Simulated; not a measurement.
A series of calculations on PtSe₂

### Relaxation

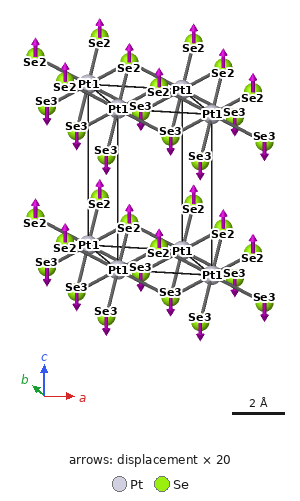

A relaxation of solid PtSe₂ (set up in P-3m1). The starting structure is drawn; purple arrows show the displacements (the part carried along by the change of the cell is left out), magnified 20 times.

A ball-and-stick model of the cell of the calculation, seen slightly off an axis.

Case: volume × 0.97, shape and atoms relaxed.

Method: DFT PBE, scalar-relativistic, plane waves, PAW. Set-up: plane-wave cutoff 420 eV; k-point mesh 12 × 12 × 4; occupations gaussian; smearing width 0.02 eV; no spin polarisation; cell relaxed at fixed volume; force threshold 0.01 eV/Å; at most 30 steps.

Q: Which element moves most?

A: Selenium: up to 0.039 Å, against 0.000 Å for platinum.

Q: What did the optimiser do to the structure, and how much energy did it gain?

A: The energy falls by 6.9 meV per atom in 3 accepted moves (4 points after the start). The largest force component goes from 0.4 to 0.00072 eV/Å. The pressure goes from 2.91 to 0.08 GPa. At 1 point the geometry stayed and the basis and grid were re-selected for the new cell (energy shift of less than 0.05 meV per atom at most each time). The largest moves relative to the cell, 0.039 Å, are those of Se2 and Se3. Se3 goes along −c. Pt stays in place. The drawn cell changes at constant volume: a = b 3.714 → 3.751 Å (+1.0 %), c 6.461 → 6.333 Å (−2.0 %). Among the contacts that change: Pt1–Se2 2.504 → 2.529 Å. The space group stays P-3m1 (No. 164).

Limits of the set-up: without a dispersion correction the spacing of layers or molecules that only dispersion holds together is unreliable.

### Relaxation

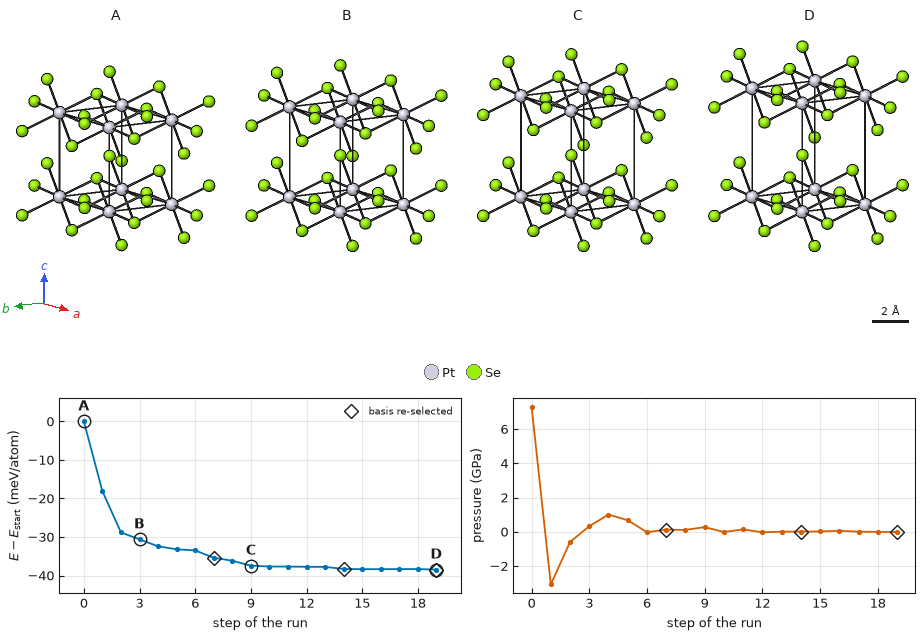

Frames of a relaxation of solid PtSe$_{2}$ (set up in P-3m1), marked on the history of the run. Style: ball-and-stick. Shown: the cell of the calculation, from a free direction.

Theory: DFT PBE, scalar-relativistic, plane waves, PAW. Settings: plane-wave cutoff 420 eV; k-point mesh 12 × 12 × 8; occupations gaussian; smearing width 0.1 eV; no spin polarisation; cell and atoms relaxed; force threshold 0.005 eV/Å; at most 80 steps.

Describe the path.

Answer. The energy falls by 38.5 meV per atom in 16 accepted moves (19 points after the start). The largest force component goes from 0.56 to 0.00064 eV/Å. The pressure goes from 7.31 to −0.01 GPa. The SCF was repeated 3 times at an unchanged geometry on a basis and grid sized afresh for the cell, which shifted the energy by 1.9 meV per atom at most. The largest moves relative to the cell, 0.33 Å, are those of Se atoms. Pt stays in place. Cell: a = b 3.724 → 3.752 Å (+0.7 %), c 5.062 → 6.527 Å (+28.9 %). Volume +30.9 %. Among the contacts that change: Se–Se 3.321 → 4.473 Å, Pt–Se 2.495 → 2.530 Å. The space group stays P-3m1 (No. 164). The run took 4 min on 1 thread of Arm Neoverse V2 (shared host), peak memory 0.52 GiB. Energy changes below include the shifts from bases selected anew. From step 0 to 3: Se atoms move most (0.06 Å), volume +10.2 %, energy −30.6 meV per atom. From step 3 to 9: Se atoms move most (0.14 Å), volume +10.7 %, energy −6.8 meV per atom. From step 9 to 19: Se atoms move most (0.09 Å), volume +7.3 %, energy −1.0 meV per atom.

```csv
step,"E − E(0), meV/atom","largest force component, eV/Å","pressure, GPa","volume, Å³/atom",note
0,0.00,0.5637,7.31,20.265,
1,-18.11,0.1497,-3.07,22.881,
2,-28.81,0.0781,-0.59,22.205,
3,-30.62,0.0108,0.33,22.327,
4,-32.41,0.0963,1.01,22.862,
5,-33.19,0.0694,0.68,23.303,
6,-33.48,0.0039,-0.02,23.482,
7,-35.40,0.0060,0.13,23.482,"same geometry, new basis"
8,-36.15,0.0071,0.11,23.795,
9,-37.46,0.0408,0.28,24.721,
10,-37.66,0.0320,-0.01,24.986,
11,-37.68,0.0245,0.14,25.672,
12,-37.74,0.0010,-0.03,25.610,
13,-37.76,0.0000,0.01,25.524,
14,-38.30,0.0007,0.02,25.524,"same geometry, new basis"
15,-38.36,0.0003,0.02,25.790,
16,-38.35,0.0106,0.06,26.348,
17,-38.34,0.0006,0.01,26.468,
18,-38.33,0.0007,0.00,26.519,
19,-38.47,0.0006,-0.01,26.519,"same geometry, new basis"
```

Limits of the set-up: without a dispersion correction the spacing of layers or molecules that only dispersion holds together is unreliable.

### A change

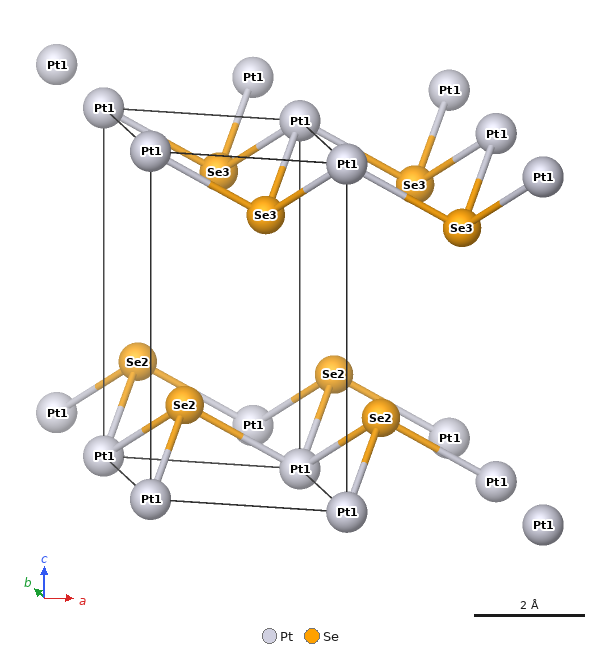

This is solid PtSe$_{2}$ (set up in P-3m1). Style: ball-and-stick. Shown: the cell of the calculation, repeated 2 × 2 × 1 with one cell outlined, slightly off an axis.

Theory: DFT PBE, scalar-relativistic, plane waves, PAW. (plane-wave cutoff 420 eV; k-point mesh 12 × 12 × 4; occupations gaussian; smearing width 0.02 eV; no spin polarisation)

The variant: The volume is changed by +3.0 %. The cell's shape and the atoms are relaxed at that volume.

**What does the calculation give for the changed structure?**

The energy changes by less than 1 meV per atom. The drawn cell changes as follows: a = b 3.752 → 3.754 Å (+0.1 %), c 6.527 → 6.714 Å (+2.9 %); the volume changes by +3.0 %. The largest moves relative to the cell, 0.038 Å, are those of Se2 and Se3. Se2 goes along −c. Pt stays in place. The space group stays P-3m1 (No. 164).

Drawn alike, the variant:

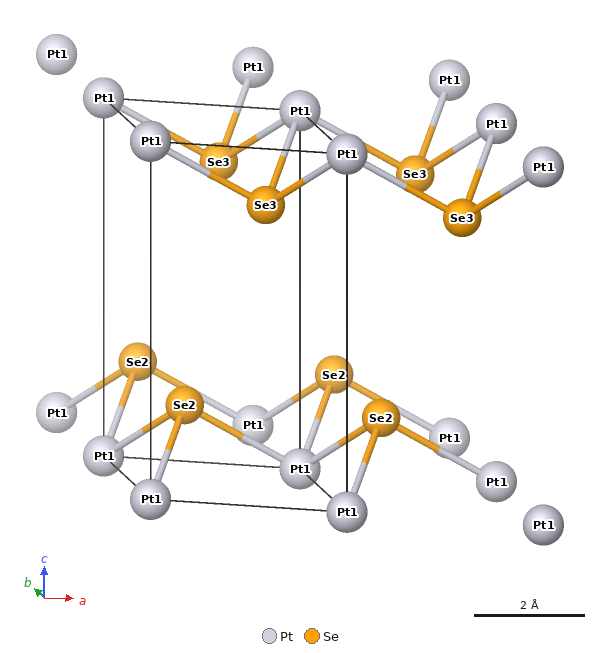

Limits of the set-up: without a dispersion correction the spacing of layers or molecules that only dispersion holds together is unreliable.
